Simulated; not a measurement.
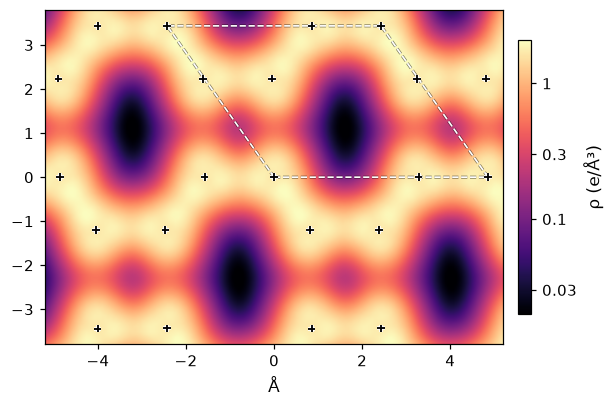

The valence pseudo-density on a plane through atoms (crosses mark nuclei in the plane).

The calculation used DFT r2SCAN, scalar-relativistic, plane waves, PAW.

Candidates:
A. Rh, a = 4.01 Å, b = 4.01 Å, c = 2.70 Å, α = 90.00°, β = 138.01°, γ = 90.00°. Space group I4/mmm; a cell that goes back to a database of computed crystals (as listed there, or changed since), not necessarily the ambient phase; computed pressure about −13 GPa in this cell; computed without spin polarisation.
B. C, a = 4.86 Å, b = 6.87 Å, c = 4.21 Å, α = 90.00°, β = 125.26°, γ = 90.00°. Space group C2/m; a cell that goes back to a database of computed crystals (as listed there, or changed since), not necessarily the ambient phase; not relaxed (largest force 1.3 eV/Å).

> Which system is this?

Candidate B: C on the (010) plane of the conventional cell, which holds C. C–C (1.45 Å): ρ at the midpoint is about 2 e/Å³. C–C (1.49 Å): the density is about 1.8 e/Å³ at the midpoint.

Wall time of the runs: r2SCAN cell relaxation (2 atoms), 16 s on 8 threads; r2SCAN single point (8 atoms), 16 s on 2 threads. They ran on Arm Neoverse V2. Each time covers all that its run computed. The hosts were shared with other jobs. The program was a development build.
